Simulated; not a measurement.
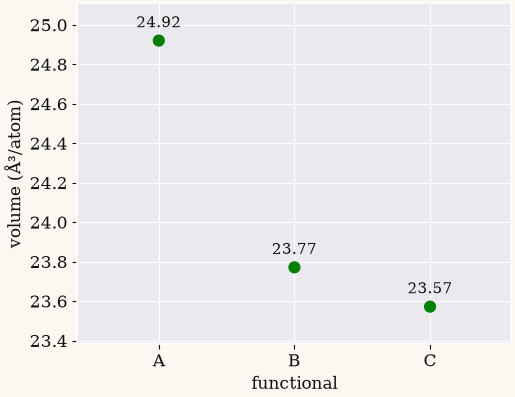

The plot gives the computed volume by functional for Sn₄Pd, space group Ccce (No. 68). The labels are replaced by letters. In alphabetical order the cases are: PBE; PBE+D3(BJ); PBEsol.

The cell holds 10 atoms.

Calculation: volume and cell lengths of one structure relaxed by several density functionals; plane waves with PAW datasets, Γ-centred k mesh. All runs: no spin polarisation.

occupations Gaussian; smearing width 0.1 eV.

The space group named is that of the starting cell.

**Which letter stands for which functional?**

A: PBE (24.9 Å³/atom); B: PBE+D3(BJ) (23.8 Å³/atom); C: PBEsol (23.6 Å³/atom).

Time and hardware: 3 of the runs behind this (inputs of 10 atoms) took 3.2 to 3.5 min of wall time each, on 2 threads of Arm Neoverse V1. The hosts were shared, and the program was a development build.
